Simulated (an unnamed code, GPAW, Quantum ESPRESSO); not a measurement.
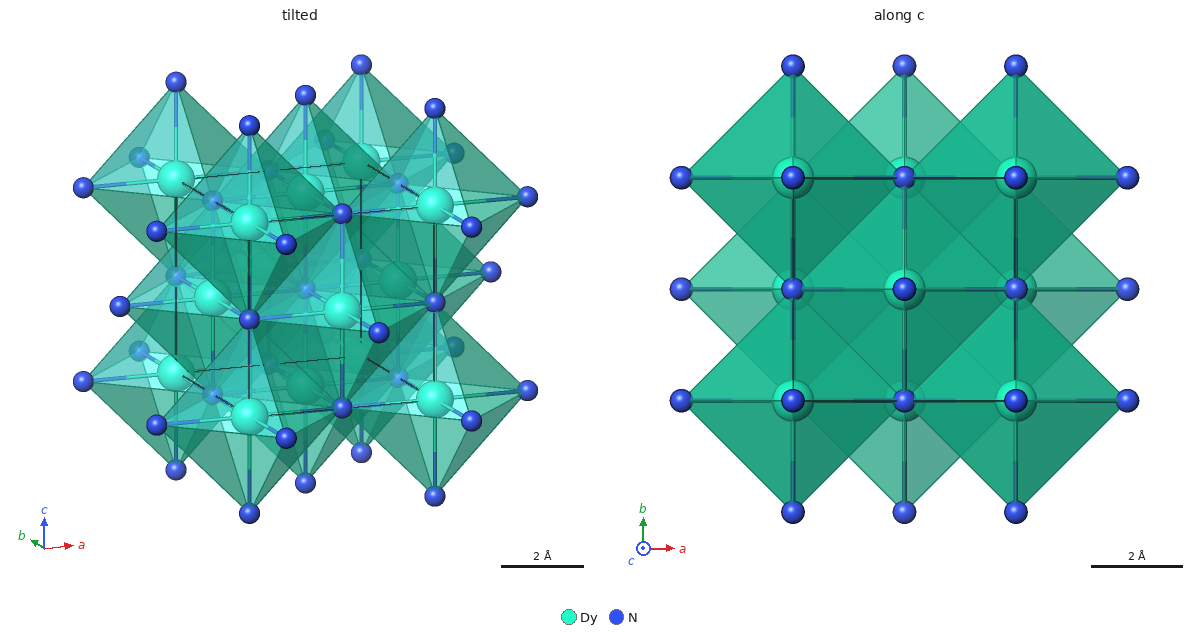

DyN, rock salt (NaCl type), space group Fm-3m (No. 225), a = 4.905 Å, b = 4.905 Å, c = 4.905 Å, α = 90.00°, β = 90.00°, γ = 90.00° (14.75 Å³/atom). The image is a polyhedral drawing of a crystal, viewed slightly off an axis and along the c axis. The parallelepiped is the conventional unit cell. A few atoms beyond the faces are included. The cell is a structure as deposited in the Crystallography Open Database.

The cell was scaled uniformly, at fixed shape and fractional positions, in three programs or potential sets. Alike in all runs: functional PBE; k mesh 9 × 9 × 9 on the run's cell of 2 atoms; occupations fermi-dirac, width 0.05 eV; collinear spin, ferromagnetic start; no spin-orbit coupling.

Energies from Quantum ESPRESSO (SSSP 1.3 efficiency):

| volume (Å³/atom) | E − E(lowest point) (meV/atom) |
| --- | --- |
| 13.866 | 18.83 |
| 14.161 | 6.41 |
| 14.456 | 0.36 |
| 14.751 | 0.00 |
| 15.046 | 4.77 |
| 15.341 | 14.16 |
| 15.636 | 27.71 |

Fit a third-order Birch-Murnaghan equation of state to these points.

V0 = 14.62 Å³/atom (a0 = 4.891 Å), B0 = 145 GPa and B0′ = 4.3. V0 lies 0.9 % below the volume of the cell as given.

The same fit in all programs:

| program | V0 (Å³/atom) | a0 (Å) | B0 (GPa) | B0′ |
| --- | --- | --- | --- | --- |
| Quantum ESPRESSO (SSSP 1.3 efficiency) | 14.62 | 4.891 | 145 | 4.3 |
| unnamed code (unnamed-code PAW soft_1) | 14.63 | 4.892 | 143 | 3.9 |
| GPAW (PAW data 1.2.1) | ? | ? | ? | ? |

Estimate the row of GPAW (PAW data 1.2.1).

V0 = 14.56 Å³/atom, a0 = 4.884 Å, B0 = 142 GPa and B0′ = 4.3. The other rows span 14.62 to 14.63 Å³/atom and 143 to 145 GPa.

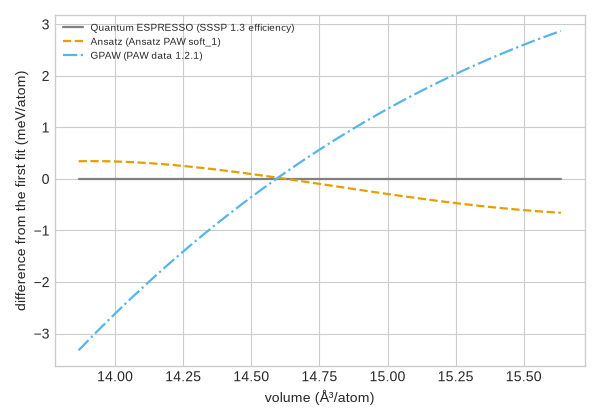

Each fitted curve, counted from its own minimum, less that of Quantum ESPRESSO (SSSP 1.3 efficiency). With one functional throughout, the spread comes from potentials, basis sets and numerical settings; B0′ is uncertain by a few tenths over so narrow a range. Each run keeps the magnetic state that it reached from a ferromagnetic start.

Notes on single rows: GPAW (PAW data 1.2.1): one-centre terms of the f shell are cut off.

Caveat: semilocal functionals without U treat localised f shells poorly, and where the shell is open runs can settle in different occupations.

Wall time of the runs with 2 atoms in the input: PBE equation of state in the unnamed code, 3.1 min on one thread of Intel Xeon at 2.3 GHz. The hosts were shared, and the unnamed code was a development build. Quantum ESPRESSO was version 7.5.
